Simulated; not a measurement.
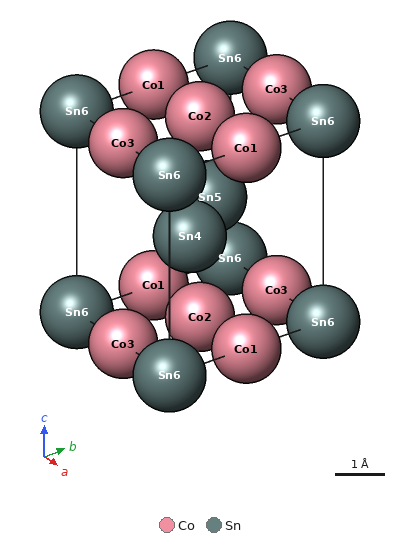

**Figure 1.** The structure (spheres-only view of the cell of the calculation, seen slightly off an axis; atoms are numbered from 1 in the order of the input).

# What a change does: single-point calculation on CoSn

System: CoSn (P6/mmm, 6 atoms in the cell).
Method of run 1: DFT, PBEsol, dispersion d3bjatm, plane waves, PAW, no spin polarisation.

The structure derives from a Materials Project entry. Text and figures count atoms from 1; the logs count them from 0 in places.

Input, run 1:
```yaml
crystal:
  lattice:
    - [5.135512127, 0.0, 0.0]
    - [-2.5677560635, 4.4474839634, 0.0]
    - [0.0, 0.0, 4.3062880452]
  atoms:
    - { symbol: Co, position: [0.0, 0.5, 0.0] }
    - { symbol: Co, position: [0.5, 0.5, 0.0] }
    - { symbol: Co, position: [0.5, 0.0, 0.0] }
    - { symbol: Sn, position: [0.6666666667, 0.3333333333, 0.5] }
    - { symbol: Sn, position: [0.3333333333, 0.6666666667, 0.5] }
    - { symbol: Sn, position: [0.0, 0.0, 0.0] }
basis:
  ecutwfc: 420
kpoints:
  mp_grid: { grid: [12, 12, 12], shift: [0.5, 0.5, 0.5] }
hamiltonian:
  xc: pbesol
  dispersion: d3bjatm
scf:
  occupations: { method: gaussian, width: 0.15 }
output:
  forces: true
  eigenvalues: true
  stress: true
```

Command:
```bash
dft run input.yaml --threads 1 --pin off --max-ram 2560MiB --backend cpu --events-out ev --progress --plain --runs-dir out
```

Hardware: 1 thread of Intel Xeon (Granite Rapids), 192 GiB of memory available, shared host.

Output, shortened to warnings, some set-up lines, iterations and results (run 1):
```
Warning: crystal.symmetry: narrowed to the stabiliser of the k-point mesh — unitary ops 24 → 8; excluded 16 operations that carry a point of the 12×12×12 mesh (shift [0.5, 0.5, 0.5]) off the mesh (the run samples exactly the mesh kpoints.mp_grid names, as under crystal.symmetry.detect: false, and its converged state has the mesh's symmetry, not the crystal's; ε∞, the Born charges and the force …
Basis set: ecut = 420 eV, 1929 PW (Γ), exchange–correlation on 72×72×60 points (8 copies of the dense FFT grid, shifted against one another)
Symmetry: 8 space group operations
k-points: 252 of 1728
Initial density: superposition of atomic densities (neutral atoms: chi_scale 0, normalization atom), corrected by the library's trained network
[...]
SCF iter   1: F=—  HF=-33131.523361 eV  |F-HF|=—  |Δ(HF+E_count)|=         —  Δρ=1.18e-2  dr2=7.24e-2  ethr=1.77e-3  ⟨swp⟩=6.6  Hψ=54913  notcnv=0  defer=24
SCF iter   2: F=—  HF=-33131.545723 eV  |F-HF|=—  |Δ(HF+E_count)|=   2.24e-2  Δρ=2.05e-2  dr2=2.32e-1  ethr=7.78e-5  ⟨swp⟩=2.0  Hψ=29946  notcnv=0  defer=543
SCF iter   3: F=—  HF=-33131.509895 eV  |F-HF|=—  |Δ(HF+E_count)|=   3.58e-2  Δρ=4.40e-3  dr2=1.37e-2  ethr=7.78e-5  ⟨swp⟩=2.0  Hψ=27116  notcnv=0  defer=543
SCF iter   4: F=—  HF=-33131.508671 eV  |F-HF|=—  |Δ(HF+E_count)|=   1.22e-3  Δρ=1.52e-3  dr2=1.33e-3  ethr=1.48e-5  ⟨swp⟩=1.1  Hψ=13853  notcnv=0  defer=498
SCF iter   5: F=—  HF=-33131.508478 eV  |F-HF|=—  |Δ(HF+E_count)|=   1.94e-4  Δρ=2.18e-4  dr2=3.13e-5  ethr=1.43e-6  ⟨swp⟩=2.0  Hψ=16779  notcnv=0  defer=498
SCF iter   6: F=—  HF=-33131.508454 eV  |F-HF|=—  |Δ(HF+E_count)|=   2.34e-5  Δρ=4.23e-5  dr2=1.04e-6  ethr=3.36e-8  ⟨swp⟩=2.0  Hψ=24456  notcnv=0  defer=489
SCF iter   7: F=—  HF=-33131.508455 eV  |F-HF|=—  |Δ(HF+E_count)|=   5.58e-8  Δρ=1.37e-5  dr2=1.54e-7  ethr=1.12e-9  ⟨swp⟩=1.7  Hψ=14943  notcnv=0  defer=489
SCF iter   8: F=-33131.508455 eV  HF=-33131.508455 eV  |F-HF|=3.42e-10  |Δ(HF+E_count)|=   1.04e-8  Δρ=1.33e-6  dr2=9.01e-10  ethr=1.08e-10  ⟨swp⟩=8.8  Hψ=54012  notcnv=0
SCF 1 converged in 8 iterations: F = -33131.508455 eV  dr2 = 9.01e-10
SCF converged after 8 iterations
Free energy (F): -33131.508455 eV
Harris-Foulkes:  -33131.508455 eV  (|F-HF|=3.42e-10)
Internal energy: -33131.460604 eV  (E = F + TS)
E sigma→0 (E₀):  -33131.484529 eV
Entropy (-TS):   -0.047850 eV (-7.975 meV/atom)
Fermi energy:    15.285867 eV
--- Per-component energies (eV) ---
  E_band       = -930.955085
  E_kinetic    = 1938.745661
  E_local      = -13272.605554  (includes V_loc(G=0)·N_el)
  E_nonlocal   = 1292.030545
  E_hartree    = 6287.999157
  E_xc         = -1613.092721
  E_vxc        = -907.998224  (∫ρ·V_xc dr)
  E_paw        = -16661.699956  (= ΣΔE_a)
  E_vpaw       = -2557.124757  (= ΣTr[D̂ρ^β])
  E_aug_tail   = 0.000160  (compensation charges beyond the density's cutoff)
  E_ewald      = -11101.897748
  E_disp       = -2.359923  (pairwise vdW)
  E_core_change = 1.419777  (= ΣΔE_core)
  E_smearing   = -0.047850  (= −TS)
  E_closure    = -0.000000  (closes the sum)
  Σ components = -33131.508455   (vs F -33131.508455, Δ=0.00e0)
--- Forces (eV/Å), atoms counted from 1 ---
  atom   1  Co     0.00000000     0.00000000     0.00000000
  atom   2  Co    -0.00000000     0.00000000     0.00000000
  atom   3  Co    -0.00000000     0.00000000     0.00000000
  atom   4  Sn     0.00000763    -0.00000441     0.00000000
  atom   5  Sn    -0.00000763     0.00000441     0.00000000
  atom   6  Sn     0.00000000    -0.00000000     0.00000000
  max |Σ_I F_I| component: 7.89e-31 eV/Å
--- Stress (GPa, compression-positive) ---
        0.170976       0.000011       0.000000
        0.000011       0.170989       0.000000
        0.000000       0.000000      -9.844832
  P = ⅓ Tr σ = -3.1676 GPa (-31.676 kbar)
```

The input of run 2 differs as follows (lines with − go, lines with + come):
```diff
-  mp_grid: { grid: [12, 12, 12], shift: [0.5, 0.5, 0.5] }
+  mp_grid: { grid: [12, 12, 12] }
-  dispersion: d3bjatm
```

Predict how the results change.

The total energies belong to different models, so their difference says nothing on which is more stable or more accurate. The pressure goes from −3.17 to 0.45 GPa. The number of SCF iterations is the same. The irreducible k-points go from 252 to 133. On the same kind of shared host run 2 took about 0.53 times as long.

Output, shortened to warnings, some set-up lines, iterations and results (run 2):
```
Basis set: ecut = 420 eV, 1929 PW (Γ), exchange–correlation on 72×72×60 points (8 copies of the dense FFT grid, shifted against one another)
Symmetry: 24 space group operations
k-points: 133 of 1728
Initial density: superposition of atomic densities (neutral atoms: chi_scale 0, normalization atom), corrected by the library's trained network
[...]
SCF iter   1: F=—  HF=-33129.160085 eV  |F-HF|=—  |Δ(HF+E_count)|=         —  Δρ=1.20e-2  dr2=7.56e-2  ethr=1.77e-3  ⟨swp⟩=6.6  Hψ=28948  notcnv=0  defer=12
SCF iter   2: F=—  HF=-33129.176172 eV  |F-HF|=—  |Δ(HF+E_count)|=   1.61e-2  Δρ=1.80e-2  dr2=1.70e-1  ethr=8.13e-5  ⟨swp⟩=2.0  Hψ=15814  notcnv=0  defer=270
SCF iter   3: F=—  HF=-33129.146583 eV  |F-HF|=—  |Δ(HF+E_count)|=   2.96e-2  Δρ=4.64e-3  dr2=1.42e-2  ethr=8.13e-5  ⟨swp⟩=2.0  Hψ=14322  notcnv=0  defer=270
SCF iter   4: F=—  HF=-33129.145303 eV  |F-HF|=—  |Δ(HF+E_count)|=   1.28e-3  Δρ=1.69e-3  dr2=1.58e-3  ethr=1.53e-5  ⟨swp⟩=1.1  Hψ=7217  notcnv=0  defer=267
SCF iter   5: F=—  HF=-33129.145046 eV  |F-HF|=—  |Δ(HF+E_count)|=   2.57e-4  Δρ=2.71e-4  dr2=4.75e-5  ethr=1.70e-6  ⟨swp⟩=2.0  Hψ=8875  notcnv=0  defer=267
SCF iter   6: F=—  HF=-33129.145016 eV  |F-HF|=—  |Δ(HF+E_count)|=   2.94e-5  Δρ=4.75e-5  dr2=1.17e-6  ethr=5.11e-8  ⟨swp⟩=2.0  Hψ=11303  notcnv=0  defer=261
SCF iter   7: F=—  HF=-33129.145016 eV  |F-HF|=—  |Δ(HF+E_count)|=   1.66e-7  Δρ=2.07e-5  dr2=3.12e-7  ethr=1.26e-9  ⟨swp⟩=1.6  Hψ=7575  notcnv=0  defer=261
SCF iter   8: F=-33129.145016 eV  HF=-33129.145016 eV  |F-HF|=7.13e-10  |Δ(HF+E_count)|=   2.29e-8  Δρ=1.80e-6  dr2=3.25e-9  ethr=1.08e-10  ⟨swp⟩=8.8  Hψ=28506  notcnv=0
SCF 1 converged in 8 iterations: F = -33129.145016 eV  dr2 = 3.25e-9
SCF converged after 8 iterations
Free energy (F): -33129.145016 eV
Harris-Foulkes:  -33129.145016 eV  (|F-HF|=7.13e-10)
Internal energy: -33129.087400 eV  (E = F + TS)
E sigma→0 (E₀):  -33129.116208 eV
Entropy (-TS):   -0.057617 eV (-9.603 meV/atom)
Fermi energy:    15.279513 eV
--- Per-component energies (eV) ---
  E_band       = -931.027697
  E_kinetic    = 1938.729321
  E_local      = -13272.504947  (includes V_loc(G=0)·N_el)
  E_nonlocal   = 1292.038880
  E_hartree    = 6287.911958
  E_xc         = -1613.086728
  E_vxc        = -907.991080  (∫ρ·V_xc dr)
  E_paw        = -16661.698073  (= ΣΔE_a)
  E_vpaw       = -2557.118400  (= ΣTr[D̂ρ^β])
  E_aug_tail   = 0.000160  (compensation charges beyond the density's cutoff)
  E_ewald      = -11101.897748
  E_core_change = 1.419777  (= ΣΔE_core)
  E_smearing   = -0.057617  (= −TS)
  E_closure    = 0.000000  (closes the sum)
  Σ components = -33129.145016   (vs F -33129.145016, Δ=0.00e0)
--- Forces (eV/Å), atoms counted from 1 ---
  atom   1  Co     0.00000000     0.00000000     0.00000000
  atom   2  Co     0.00000000    -0.00000000     0.00000000
  atom   3  Co     0.00000000    -0.00000000     0.00000000
  atom   4  Sn    -0.00000000    -0.00000000     0.00000000
  atom   5  Sn     0.00000000     0.00000000     0.00000000
  atom   6  Sn     0.00000000    -0.00000000     0.00000000
  max |Σ_I F_I| component: 9.25e-18 eV/Å
--- Stress (GPa, compression-positive) ---
        3.753691       0.000000       0.000000
        0.000000       3.753691       0.000000
        0.000000       0.000000      -6.166213
  P = ⅓ Tr σ = 0.4471 GPa (4.471 kbar)
```

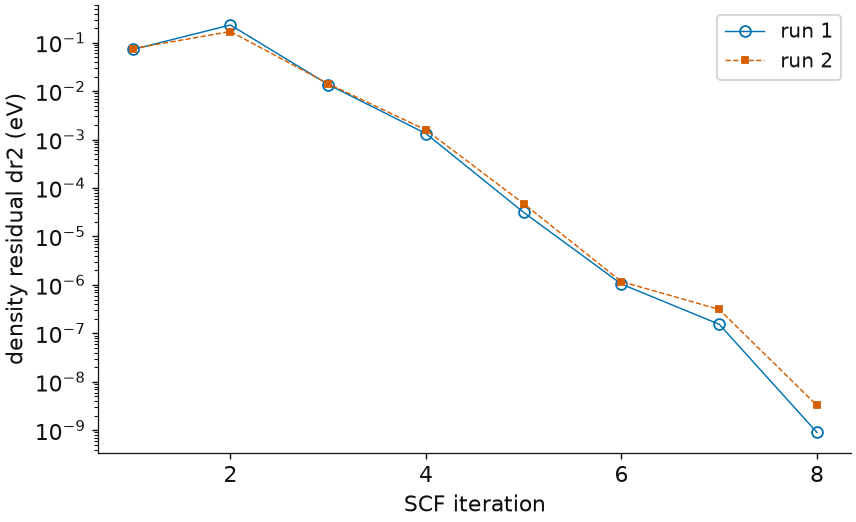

**Figure 2.** Convergence of the two runs: density residual dr2 against the SCF iteration. Run 1 takes 8 iterations in all, and run 2 takes 8.

The two runs side by side:

```tsv
quantity	run 1	run 2
outcome	converged	converged
free energy per atom (eV)	−5521.9181	−5521.5242
energy per atom, smearing taken to zero (eV)	−5521.9141	−5521.5194
gap on the mesh (eV)	0.00	0.00
pressure (GPa)	−3.17	0.45
largest force (eV/Å)	0.000	0.000
SCF iterations	8	8
irreducible k-points	252	133
plane waves at Γ	1929	1929
wall time (shared host)	36 s	19 s
```

For both runs: The run has no spin polarisation, so a magnetic state may lie lower. For run 1: Warnings: the k-point mesh lowers the symmetry that the run can use.
